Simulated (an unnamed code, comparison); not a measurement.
System: AgIn₅Se₈ (tetragonal P-42m), space group P-42m (No. 111).

Method: density functional and related methods for the ideal system with static nuclei, beside a published experiment (unnamed code).

measurement temperature 293 K; method LDA; wave cutoff 420 eV; k mesh 6x6x4.

The measurement: single-crystal XRD; bulk crystal.

Predict the comparison of calculated and measured values of the bond length. The cases: Ag-Se2(n) no.4; In(m)-Se1(n) no.3; In(m)-Se2(n) no.2; In(d)-Se1(n) no.1.

The mean deviation, computed less measured, is −0.004 Å and the mean absolute deviation 0.037 Å. The values, computed (measured): Ag-Se2(n) no.4 2.581 (2.580); In(m)-Se1(n) no.3 2.636 (2.570); In(m)-Se2(n) no.2 2.544 (2.620); In(d)-Se1(n) no.1 2.594 (2.600).

```csv
value,computed bond length (Å),measured
Ag-Se2(n) no.4,2.581,2.580
In(m)-Se1(n) no.3,2.636,2.570
In(m)-Se2(n) no.2,2.544,2.620
In(d)-Se1(n) no.1,2.594,2.600
```

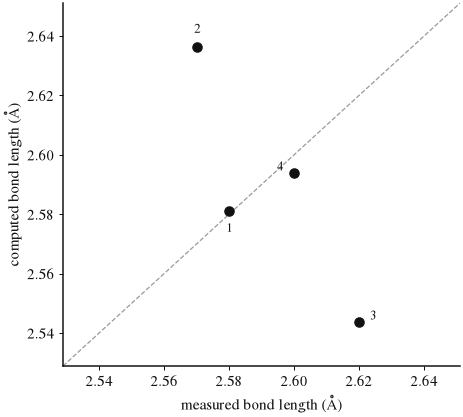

The dashed line marks perfect agreement. Points: 1 = Ag-Se2(n) no.4; 2 = In(m)-Se1(n) no.3; 3 = In(m)-Se2(n) no.2; 4 = In(d)-Se1(n) no.1.

Keep in mind: about the measurement of In(m)-Se1(n) no.3: U33 of Se2 was fixed to stabilize the structure refinement; same bond by connectivity: the paper's Se2 is bound to In2, not Ag, and is Se1 in the computed labels; about the measurement of In(d)-Se1(n) no.1: U33 of Se2 was fixed to stabilize the structure refinement; same bond: In2 is In on site d with four equal Se neighbours, labelled Se1 in the computation.

Notes kept with the whole set of runs made for this paper; some concern runs or levels that aren't shown here:
- Plain PBE (with or without D3, U or spin-orbit coupling) is not among the levels shown.
- r2SCAN is not among the levels shown.

Time and hardware: 6 of the runs behind this (unnamed code; inputs of 14 atoms) took 7 s to 2.6 min of wall time each (median 43 s), on 8 threads of AMD EPYC (Zen 3) or Arm Neoverse V1. Of these: LDA single point, 7 s; LDA cell relaxation (2 runs), 34 s to 2.1 min each. Launch command: `dft run input.yaml --threads 8 --pin off --max-ram 22528MiB --backend cpu --events-out ev --progress --plain --runs-dir out`. Each time covers all that its run computed. The hosts were shared, and the unnamed code was a development build.
